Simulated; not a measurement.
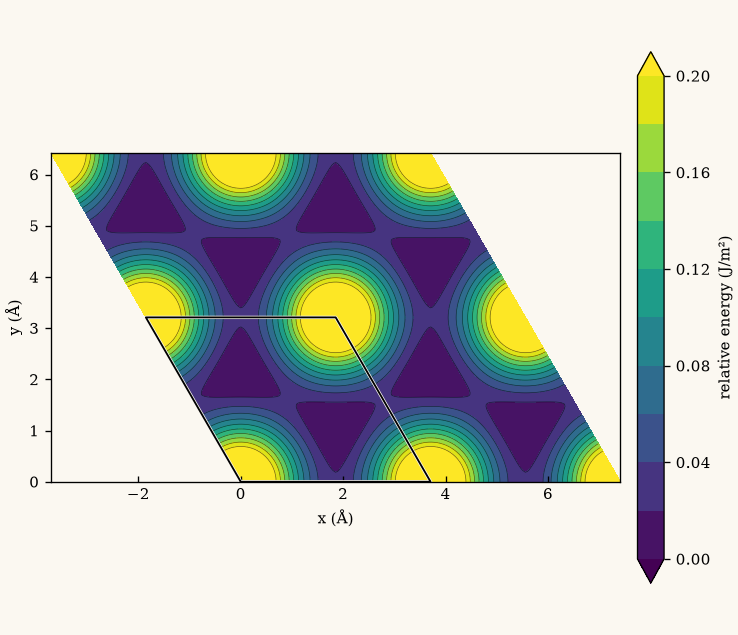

Energy landscape of a bilayer of two PtSe₂ sheets (1T type), the upper one turned by 180 degrees about the normal (6 atoms in the cell). 
- The upper layer of a bilayer is slid over the lower one; relaxed at each slide: nothing; the origin of the map has Se4 above Se3; the distance between the facing planes is held at 3.11 Å.
- Places are given modulo a cell vector. The map is drawn in real space over the plane of the slide.
- Grid: 6 × 6 points; 7 points were computed and 29 follow by symmetry.
- Energies are in J/m², from the lowest grid point.
- At a held distance the lowest stacking need not be the one that binds best once the distance relaxes.
- All numbers below come from DFT PBE+D3(BJ), scalar-relativistic, plane waves, PAW. Settings: cutoff 420 eV, k-mesh 9×9×1, gaussian smearing 0.05 eV, no spin polarisation.

The picture shows filled contours, the outline of one cell of the 2 × 2 shown, one colour for all values above the top of the scale. Between grid points the surface is interpolated. 

**Summarise what can be read from the map.**

The lowest grid point is at (2/6, 4/6) of the cell vectors; the map holds 2 wells of about this depth. The highest grid point, (0/6, 0/6) of the cell vectors, lies 0.297 J/m² above the lowest. On the interpolated surface the easiest way out of the lowest well to a well of about the same depth near (4/6, 2/6) of the cell vectors passes a barrier of about 0.021 J/m². Facing atoms of the upper layer at the lowest point: Se above Se of a deeper plane, the Pt behind them above Se; at the highest: Se above Se, the Pt behind them above Pt.

The input of one point:

```yaml
crystal:
  lattice:
    - [3.7070358307, 0.0, 0.0]
    - [-1.8535179153, 3.2103872021, 0.0]
    - [0.0, 0.0, 22.7981611688]
  atoms:
    - { symbol: Se, position: [0.6666666667, 0.3333333333, 0.1973843402] }
    - { symbol: Pt, position: [0.0, 0.0, 0.2554828983] }
    - { symbol: Se, position: [0.3333333333, 0.6666666667, 0.3135814565] }
    - { symbol: Se, position: [0.6666666667, 1.3333333333, 0.4499959672] }
    - { symbol: Pt, position: [1.3333333333, 1.6666666667, 0.5080945253] }
    - { symbol: Se, position: [1.0, 1.0, 0.5661930834] }
basis:
  ecutwfc: 420
kpoints:
  mp_grid: { grid: [9, 9, 1] }
hamiltonian:
  xc: pbe
  pseudopotentials: { kind: paw, paw: { folder: soft_1 } }
  dispersion: d3bj
scf:
  occupations: { method: gaussian, width: 0.05 }
output:
  forces: true
  eigenvalues: true
efield:
  axis: 3
  dipole_correction: true
  ramp_width: 0.04
```

The whole map (7 points run) took 3.4 min on 2 threads of Arm Neoverse V1, on a shared host.
